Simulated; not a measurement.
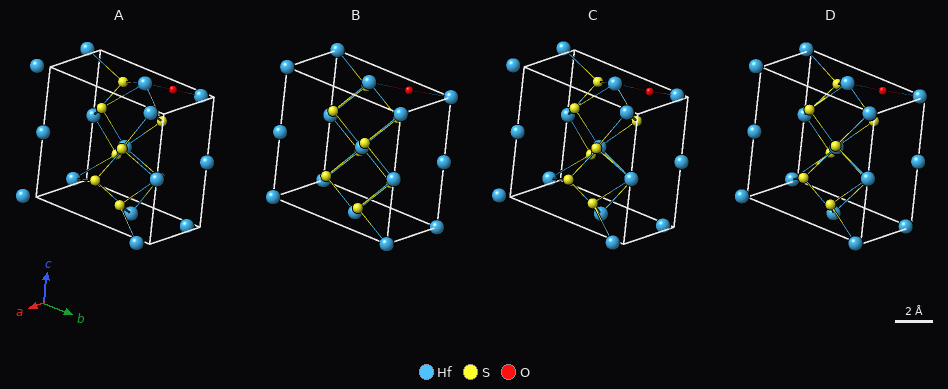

4 geometries from one relaxation of a defect cell of composition Hf4S8O, in shuffled order. A ball-and-stick model of the cell of the calculation, seen slightly off an axis.

Case: O interstitial, charge +0, atoms relaxed.

These are results of DFT PBE+D3(BJ), scalar-relativistic, plane waves, PAW, not measurements. Settings: plane-wave cutoff 420 eV; k-point mesh 3 × 3 × 3; occupations gaussian; smearing width 0.02 eV; no spin polarisation; atoms relaxed in a fixed cell; force threshold 0.02 eV/Å; at most 60 steps.

### Put them in the order of the run, from the start to the converged end.

B, D, C, A. They are steps 0, 2, 4, 10, at +2.235 eV per cell of the calculation, +1.401 eV per cell of the calculation, +0.599 eV per cell of the calculation relative to the last. Over 8 accepted moves (10 points after the start) the energy falls by 2.235 eV per cell of the calculation. The largest force component goes from 0.53 to 0.0061 eV/Å. The line search rejected the trial step at point 6 of the run, counted from 0. 1 step only repeated the SCF at the same geometry. The largest moves, 0.89 Å, are those of Hf atoms. By element the largest moves are Hf 0.89 Å, S 0.46 Å, O 0.10 Å. The cell doesn't change. Some distances before and after: Hf–O 2.901 → 2.003 Å, Hf–O 2.874 → 2.003 Å, S–S 3.606 → 2.789 Å, Hf–S 2.541 → 2.815 Å. Among the angles between lasting bonds that change: S–Hf–S 180.0° → 160.1°, S–Hf–S 180.0° → 161.7°, S–Hf–S 90.4° → 108.3°.

Limits of the set-up: the periodic images lie only 6.8 Å apart, so the values are limited by the cell's size.

Run time: the PBE+D3(BJ) relaxation behind this (13 atoms in its input) took 2.5 min of wall time on 4 threads of Arm Neoverse V2, with a peak memory of 0.97 GiB. The command was `dft run input.yaml --threads 4 --pin off --max-ram 10240MiB --backend cpu --events-out ev --progress --plain --runs-dir out`. The host was shared with other jobs. The program was a development build.
